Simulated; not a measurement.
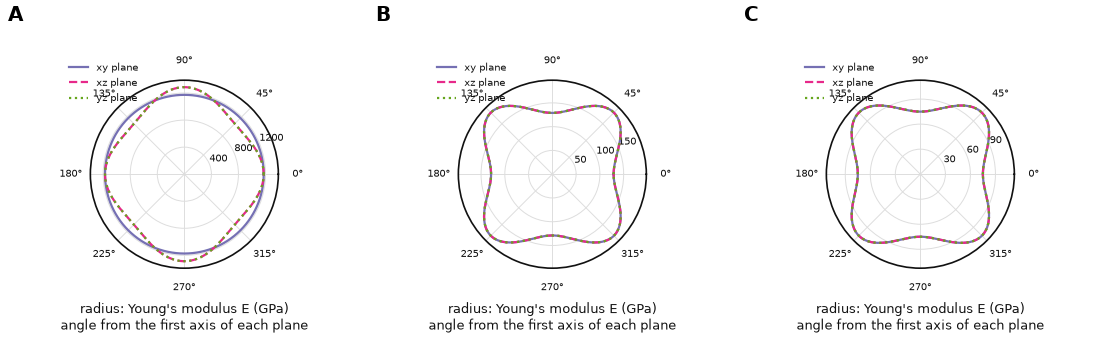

Each panel shows the Young's modulus as a function of direction in the xy, xz and yz planes for one of these solids: C, P6_3/mmc (No. 194), 5.7 Å³/atom, ions relaxed; GaAs, F-43m (No. 216), 23.7 Å³/atom, ions relaxed; Pt, Fm-3m (No. 225), 15.7 Å³/atom, ions relaxed.

Calculation: elastic stress-strain coefficients at zero temperature from small strains of the given cell, Voigt order xx yy zz yz xz xy, Cartesian axes of the cell vectors; plane waves with PAW datasets, Γ-centred k mesh. Level: PBE, no spin polarisation.

Q: Match the panels to the solids.

A: A is C (E along x, y, z: 1170, 1170, 1290 GPa); B is Pt (E along x, y, z: 129, 129, 129 GPa); C is GaAs (E along x, y, z: 75, 75, 75 GPa).

For GaAs, limits of the calculation: a crossing between the sampled k points may be missed.

For Pt, limits of the calculation: metal sensitive to the k mesh.

Time and hardware: 3 timed runs behind this (PBE elastic-constant) took 41 s to 3.9 min of wall time each, on one thread of Arm Neoverse V2. The hosts were shared, so the times are rough. The program was a development build.
